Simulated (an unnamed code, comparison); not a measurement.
System: YVO₄ (zircon), space group I4_1/amd (No. 141).

How it was computed, with the unnamed code: density functional and related methods for the ideal system with static nuclei, beside a published experiment.

- measurement temperature: 293 K

The measurement: diffraction (literature).

Settings: LDA: 420 eV, k mesh 6×6×6, own relaxed cell; PBE: 420 eV, k mesh 6×6×6, own relaxed cell; PBE+D3(BJ): 420 eV, k mesh 6×6×6, own relaxed cell; PBEsol: 420 eV, k mesh 6×6×6, own relaxed cell; r2SCAN: 500 eV, k mesh 6×6×6, own relaxed cell.

Predict the lattice constant c (I4_1/amd, standard setting) by several levels of theory beside the measured value. The cases: LDA; PBE; PBE+D3(BJ); PBEsol; r2SCAN.

The measured value is 6.2893 Å. Nearest: PBE+D3(BJ). From nearest to farthest: PBE+D3(BJ) 6.291 (under 0.05 % off); r2SCAN 6.285 (−0.1 %); PBE 6.312 (+0.4 %); PBEsol 6.239 (−0.8 %); LDA 6.186 (−1.6 %) (values in Å). The measurement lies within the span of the levels: LDA falls short and PBE overshoots, the usual pattern of over- and underbinding.

```
    source  lattice constant (Å)
       LDA                 6.186
       PBE                 6.312
PBE+D3(BJ)                 6.291
    PBEsol                 6.239
    r2SCAN                 6.285
  measured                 6.289
```

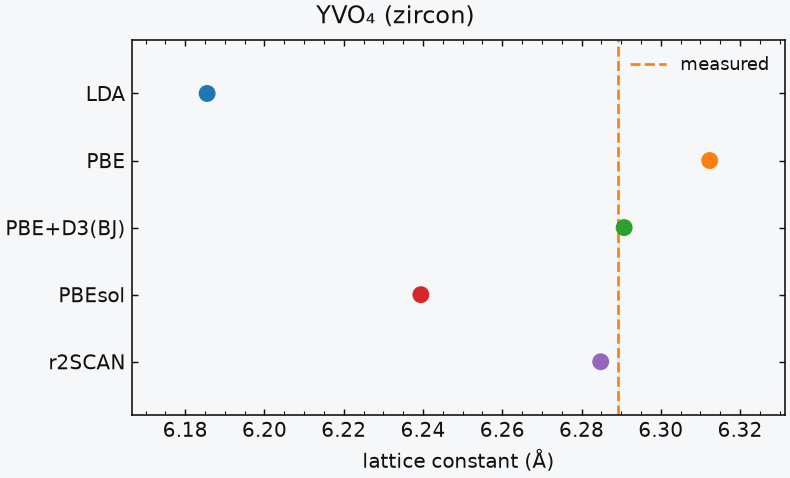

Keep in mind: measured value quoted from an earlier experiment; about the measurement and the calculation: same lattice constant in the same I4_1/amd setting; measured at 293 K, computed for static nuclei; runs made as convergence tests (coarser mesh, lower cutoff, thinner slab) are left out here.

Notes kept with the whole set of runs made for this paper; some concern runs or levels that aren't shown here:
- Warning in the output of PBE, cutoff lowered to 240 eV probe on 4×4×4, PBE, cutoff lowered to 240 eV prerelax on 4×4×4, PBE, cutoff lowered to 240 eV relax on 6×6×6, PBE, cutoff lowered to 240 eV tight on 6×6×6: Warning: basis.ecutwfc = 240 eV is below the records' recommended 420 eV, and the density's cutoff is lower with it unless basis.ecutrho_ratio is high enough to keep the records' density cutoff: compare with a run at a higher cutoff
- The levels marked 'coarse k mesh' or 'cutoff lowered' are unconverged on purpose, to show what the saving costs.
- The runs used are flagged as follows: the cutoff lies below the one recommended for the datasets (PBE, cutoff lowered to 240 eV probe on 4×4×4, PBE, cutoff lowered to 240 eV prerelax on 4×4×4, PBE, cutoff lowered to 240 eV relax on 6×6×6, PBE, cutoff lowered to 240 eV tight on 6×6×6).
- A check of the database entry that serves as start cell says: differs from other determinations; not checked by hand. It is no reference to that extent; relaxed levels don't depend on it.

Run times: 18 of the runs behind this (unnamed code; inputs of 12 atoms) took 1.8 to 45 s of wall time each (median 19 s), on 2 to 4 threads of various AMD EPYC, Arm Neoverse and Intel Xeon processors. Among them: PBE single point (2 runs), 1.8 to 3.8 s each on 2 threads; PBEsol single point, 3 s on 4 threads; PBEsol cell relaxation (3 runs), 17 to 22 s each on 4 threads; PBE+D3(BJ) cell relaxation, 26 s on 4 threads; r2SCAN cell relaxation (2 runs), 26 to 33 s each on 4 threads; LDA cell relaxation, 31 s on 4 threads. Launch command of the longest: `dft run input.yaml --threads 2 --pin off --max-ram 5120MiB --backend cpu --events-out ev --progress --plain --runs-dir out`. This isn't a like-for-like benchmark. The hosts were shared with other jobs. The unnamed code was a development build.
